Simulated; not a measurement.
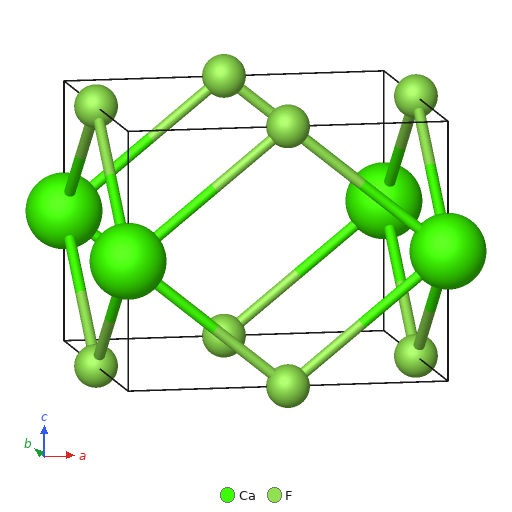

System: CaF₂, space group P4/mmm (No. 123). The picture shows the conventional cell.

Structure:
```cif
data_structure
_symmetry_space_group_name_H-M 'P 1'
_symmetry_Int_Tables_number 1
_cell_length_a 3.7496
_cell_length_b 3.7496
_cell_length_c 3.0229
_cell_angle_alpha 90.000
_cell_angle_beta 90.000
_cell_angle_gamma 90.000
_cell_volume 42.50
loop_
_atom_site_label
_atom_site_type_symbol
_atom_site_fract_x
_atom_site_fract_y
_atom_site_fract_z
_atom_site_occupancy
Ca1 Ca 0.00000 0.00000 0.50000 1
F1 F 0.50000 0.00000 0.00000 1
F2 F 0.00000 0.50000 0.00000 1
```

Method: all-electron LAPW DFT, no spin polarisation; energies at scaled volumes of the given cell, shape and fractions fixed, counted from the fit's minimum, third-order Birch-Murnaghan fit. Level: PBEsol.

- k mesh: 7×7×9
- occupations: Fermi–Dirac
- smearing width: 0.05 eV
- potentials: all electron LAPW, scalar relativistic
- program settings: basis error eV/atom 0.001

Predict the energy and pressure against volume. The volume takes the values 13.32, 13.60, 13.88, 14.17, 14.45, 14.73, 15.02 Å³/atom.

A third-order Birch–Murnaghan fit gives V0 = 13.45 Å³/atom, B0 = 84.3 GPa and B′ = 4.6. The energy rises from 0.34 meV/atom at volume 13.32 Å³/atom to 39.20 meV/atom at 15.02 Å³/atom. The pressure falls from 0.82 GPa at volume 13.32 Å³/atom to −7.22 GPa at 15.02 Å³/atom, and changes sign near 13.45 Å³/atom.

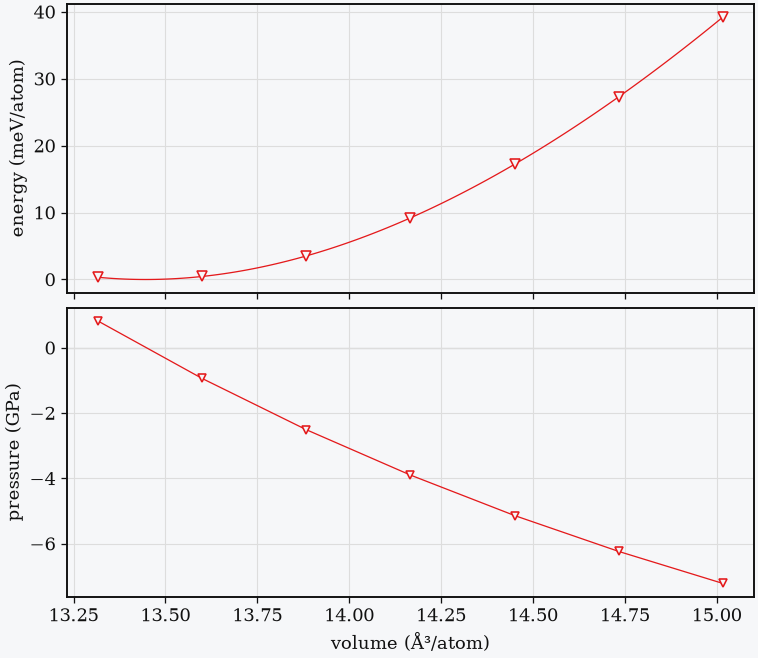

Note: the atomic fractions, and in a volume scan the shape, are frozen while scaling, which makes layered, chain and framework solids too stiff.

The PBEsol equation of state behind this (3 atoms in its input) took 36 s (wall time) on 2 threads of Arm Neoverse V2. The host was shared, so the time is rough. The program was a development build.
